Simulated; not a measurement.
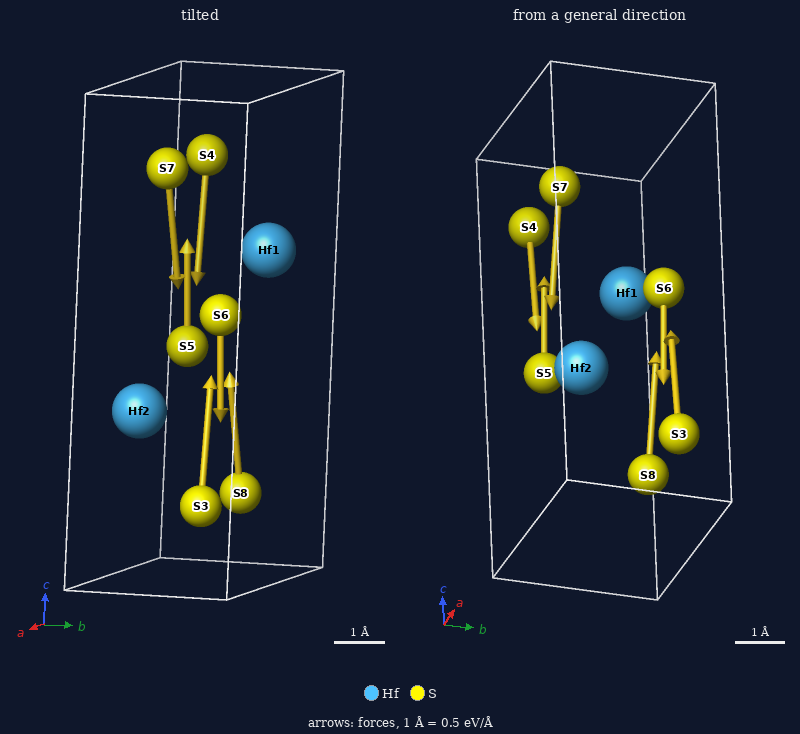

We look at a spheres-only model of the crystal slightly off an axis and from a general direction. The lines enclose the simulation cell; boundary atoms appear with their images. The arrows are the computed forces on the atoms.

System: HfS3. Run with DFT PBEsol, scalar-relativistic, plane waves, PAW and these settings: wavefunction cutoff 420 eV, the zone sampled with 6×8×4 points, Gaussian smearing of 0.05 eV, no spin polarisation.

**Would an optimiser stop at this geometry?**

No. The atoms still feel forces of up to about 1.1 eV/Å, far above a usual threshold of 0.01 to 0.03 eV/Å.

The model was built from a structure listed in the Materials Project. The cell was then strained or its atoms displaced on purpose. An electronic-structure calculation with the program was run on it.

Cost: the PBEsol single point behind this (8 atoms in its input) needed 21 s on 2 threads of Arm Neoverse V1, with a peak memory of 0.73 GiB. The host was shared, so the time is rough. The program was a development build.
